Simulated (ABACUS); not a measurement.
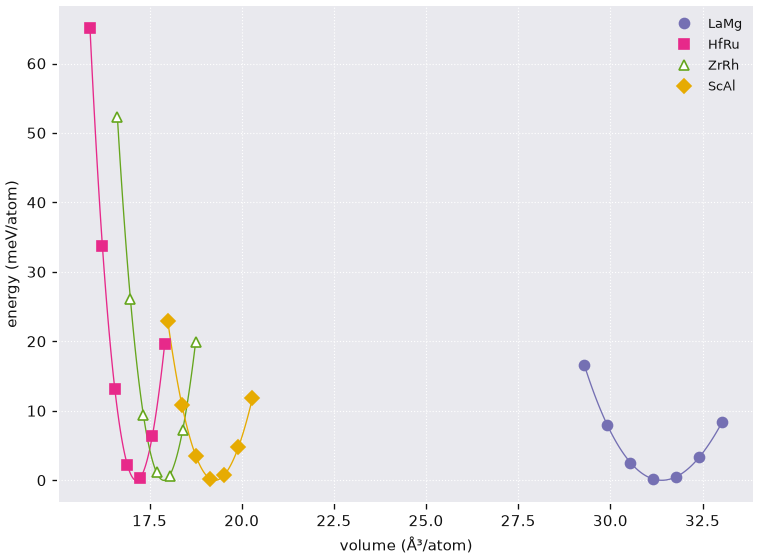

Calculation (ABACUS 3.10.1): DFT in plane waves or numerical atomic orbitals with pseudopotentials, no spin polarisation; energies at scaled volumes of the given cell, shape and fractions fixed, counted from the fit's minimum, third-order Birch-Murnaghan fit. Level: PBE.

- occupations: Fermi–Dirac
- smearing width: 0.05 eV
- potentials: PseudoDojo NC SR 0.4.1 PBE standard

**Figure.** Energy against volume, with one curve for each compound, for HfRu, LaMg, ScAl and ZrRh (all in space group Pm-3m (No. 221)).

Settings that differ: LaMg: density cutoff 6040 eV, wave cutoff 1510 eV, k mesh 7×7×7; HfRu: density cutoff 4570 eV, wave cutoff 1140 eV, k mesh 8×8×8; ZrRh: density cutoff 4840 eV, wave cutoff 1210 eV, k mesh 8×8×8; ScAl: density cutoff 4300 eV, wave cutoff 1070 eV, k mesh 8×8×8.

The fitted equilibrium volumes, smallest first, are HfRu 17.144, ZrRh 17.886, ScAl 19.274, LaMg 31.395 Å³/atom. The fitted bulk moduli, smallest first, are LaMg 34.0, ScAl 77.1, ZrRh 166.4, HfRu 198.0 GPa.

Cost: 32 timed runs behind this (PBE equation of state; inputs of 2 atoms) needed 3.1 to 77 s of wall time each (median 7.3 s), on 4 MPI ranks of various AMD EPYC and Intel Xeon processors. Launch command: `OMP_NUM_THREADS=1 mpirun -np 4 abacus > log`. The hosts were shared with other jobs, which can slow a run.
